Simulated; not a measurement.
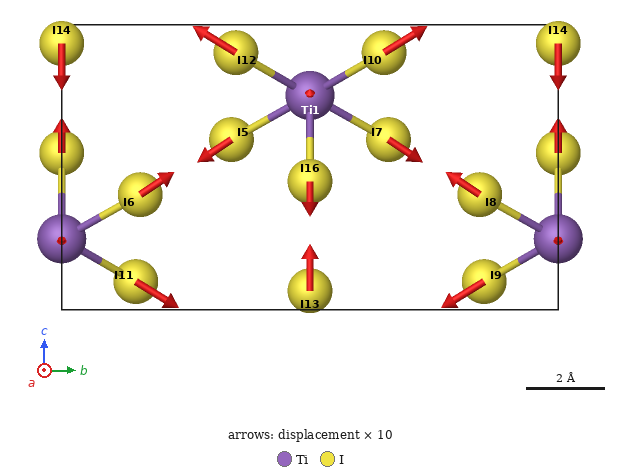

A relaxation of a crystal of TiI$_{3}$ (set up in Pmmn). The starting structure is drawn; red arrows show the displacements (the part carried along by the change of the cell is left out), magnified 10 times.

Style: ball-and-stick. Shown: the cell of the calculation, along the a axis.

Theory: DFT PBE+D3(BJ), scalar-relativistic, plane waves, PAW. Settings: plane-wave cutoff 420 eV; k-point mesh 6 × 4 × 6; occupations gaussian; smearing width 0.01 eV; no spin polarisation; cell and atoms relaxed; force threshold 0.01 eV/Å; at most 80 steps.

### Atoms of which element are displaced furthest, and by how much?

Iodine: up to 0.13 Å, against 0.02 Å for titanium.

### What happened in the run?

After 4 accepted moves (5 points after the start) the energy has fallen by 17.2 meV per atom. Largest force component: 0.042 eV/Å at the start, 0.0023 eV/Å at the end. The pressure goes from −1.07 to 0.00 GPa. The SCF was repeated once at an unchanged geometry on a basis and grid sized afresh for the cell, which shifted the energy by 0.5 meV per atom at most. The largest moves relative to the cell, 0.13 Å, are those of I atoms. Largest moves by element: I 0.13 Å, Ti 0.02 Å. The drawn cell changes as follows: a 6.480 → 6.364 Å (−1.8 %), b 12.872 → 12.176 Å (−5.4 %), c 7.392 → 7.042 Å (−4.7 %); the volume changes by −11.5 %. Among the contacts that change: Ti–Ti 2.883 → 2.856 Å, I–Ti 2.863 → 2.838 Å, I–Ti 2.744 → 2.730 Å. The space group stays Pmmn (No. 59). The run took 36 min on 1 thread of Arm Neoverse V2 (shared host), peak memory 2.4 GiB.
